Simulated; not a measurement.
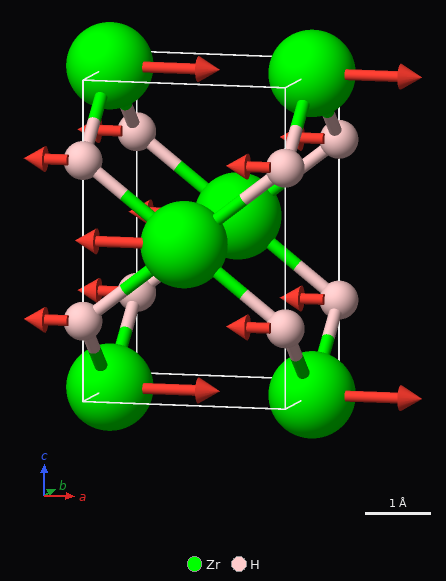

The lowest optical mode of a crystal of ZrH, space group P4₂/mmc (No. 131), at the zone centre. The red arrows are the displacements of the atoms (eigenvector over the root of the mass), of arbitrary overall length and sign. The picture is a ball-and-stick view of the cell of the calculation, seen slightly off an axis.

Theory: DFT PBE, scalar-relativistic, plane waves, PAW. (plane-wave cutoff 420 eV; k-point mesh 14 × 14 × 8; occupations fermi dirac; smearing width 0.15 eV; no spin polarisation)

The frequencies depend somewhat on the k-mesh and the smearing.

Question: Is this crystal at a minimum with respect to the drawn distortion?

Answer: Yes: this softest mode has a real frequency, and so have all others here. That speaks for this wave vector alone: the rest of the zone isn't judged here. This is the E_u mode (doubly degenerate; one member of the set is drawn) at 140 cm⁻¹, the lowest optical level, infrared-active by symmetry. All motion is along a; it mainly bends the H–Zr bonds. In this calculation the crystal has no gap, so free carriers would screen its infrared response.

The PBE phonon run behind this needed 84 s of wall time on one thread (processor not recorded). The program was a development build.
